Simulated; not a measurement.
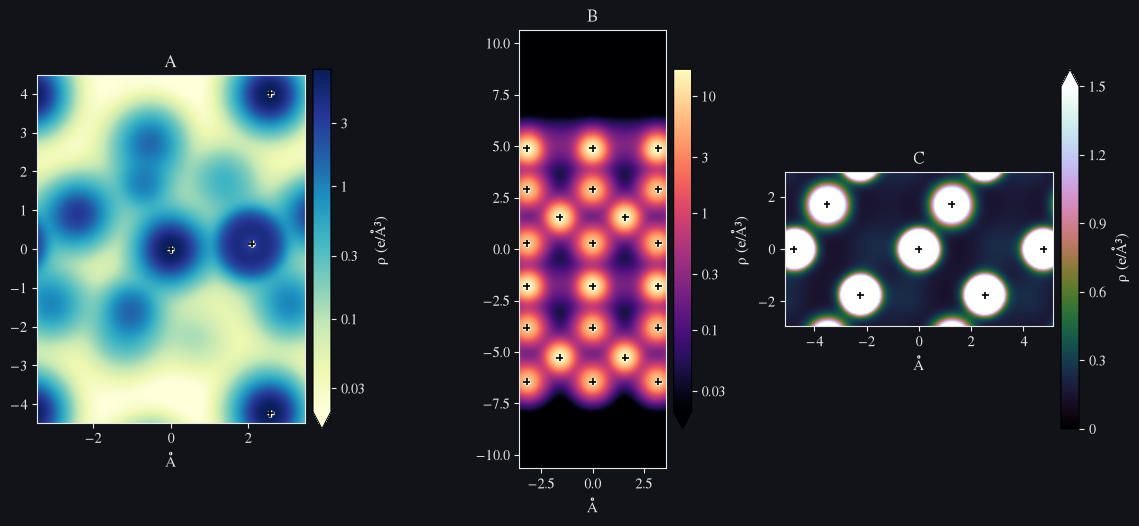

The valence electron density of 3 systems, each on a plane through atoms (crosses mark nuclei in the plane).

All numbers below come from DFT r2SCAN, scalar-relativistic, plane waves, PAW.

System 1: Ti3O, the (11̄0) plane of the conventional cell. Space group P-31c; changed on purpose from its base cell (volume × 1.03, shape and atoms relaxed); computed pressure about −5 GPa in this cell; computed without spin polarisation.

System 2: Ta2O5, the (011̄) plane of the conventional cell. Space group Pbam; a structure from a database of computed crystals, not necessarily the ambient phase.

```yaml
crystal:
  lattice:
    - [-6.21102, 0.00000, -0.00001]
    - [0.00012, 0.00000, -7.32741]
    - [0.00000, -3.78754, 0.00000]
  atoms:
    - { symbol: Ta, position: [0.77553, 0.61901, 0.00000] }
    - { symbol: Ta, position: [0.72447, 0.11900, 0.00000] }
    - { symbol: Ta, position: [0.22447, 0.38099, 0.00000] }
    - { symbol: Ta, position: [0.27553, 0.88099, 0.00000] }
    - { symbol: O, position: [0.80163, 0.65673, 0.50000] }
    - { symbol: O, position: [0.69838, 0.15671, 0.50000] }
    - { symbol: O, position: [0.19837, 0.34328, 0.50000] }
    - { symbol: O, position: [0.30164, 0.84328, 0.50000] }
    - { symbol: O, position: [0.49999, 0.50001, 0.00000] }
    - { symbol: O, position: [0.88953, 0.35989, 0.00000] }
    - { symbol: O, position: [0.00001, 0.00001, 0.00000] }
    - { symbol: O, position: [0.38953, 0.14012, 0.00000] }
    - { symbol: O, position: [0.61047, 0.85989, 0.00000] }
    - { symbol: O, position: [0.11047, 0.64012, 0.00000] }
```

System 3: SnO2 (slab), the (010) plane of the calculation cell, a cut from vacuum to vacuum. 

```
CELL_PARAMETERS angstrom
3.20071 0.00000 0.00000
0.00000 6.73157 0.00000
0.00000 0.00000 27.71041
ATOMIC_POSITIONS crystal
O 0.00000 0.00007 0.26718
O 0.50000 0.68554 0.31323
Sn 0.50000 0.00005 0.30917
Sn 0.00000 0.50005 0.32362
O 0.50000 0.31455 0.31325
O 0.00000 0.00002 0.36167
O 0.00000 0.50008 0.39541
O 0.50000 0.19590 0.43857
Sn 0.50000 0.50006 0.44396
Sn 0.00000 0.00006 0.43466
O 0.50000 0.80422 0.43858
O 0.00000 0.50004 0.48983
O 0.00000 0.00008 0.51017
O 0.50000 0.69591 0.56142
Sn 0.50000 0.00007 0.55604
Sn 0.00000 0.50007 0.56534
O 0.50000 0.30423 0.56143
O 0.00000 0.00005 0.60459
O 0.00000 0.50011 0.63833
O 0.50000 0.18557 0.68675
Sn 0.50000 0.50008 0.69083
Sn 0.00000 0.00008 0.67638
O 0.50000 0.81459 0.68677
O 0.00000 0.50005 0.73282
```

Match each panel to its system.

Answer. Panel A is system 2, Ta2O5: the plane holds Ta and O. Ta–O (2.09 Å): the density is about 0.69 e/Å³ at the midpoint. Panel B is system 3, SnO2: the plane holds O and Sn. Sn–O (1.98 Å): the density is about 0.81 e/Å³ at the midpoint. Panel C is system 1, Ti3O: the plane holds Ti and O. Ti–O (2.13 Å): the density is about 0.43 e/Å³ at the midpoint.

Wall times: r2SCAN fixed-volume relaxation (16 atoms), 7.5 min on 4 threads; r2SCAN cell relaxation (14 atoms), 19 min on 4 threads; r2SCAN relaxation (24 atoms), 30 min on 2 threads. They ran on Intel Xeon at 2.5 GHz (Skylake/Cascade Lake). Launch command of the longest: `dft run input.yaml --threads 2 --pin off --max-ram 5120MiB --backend cpu --events-out ev --progress --plain --runs-dir out`. This isn't a like-for-like benchmark. The hosts were shared, and the program was a development build.
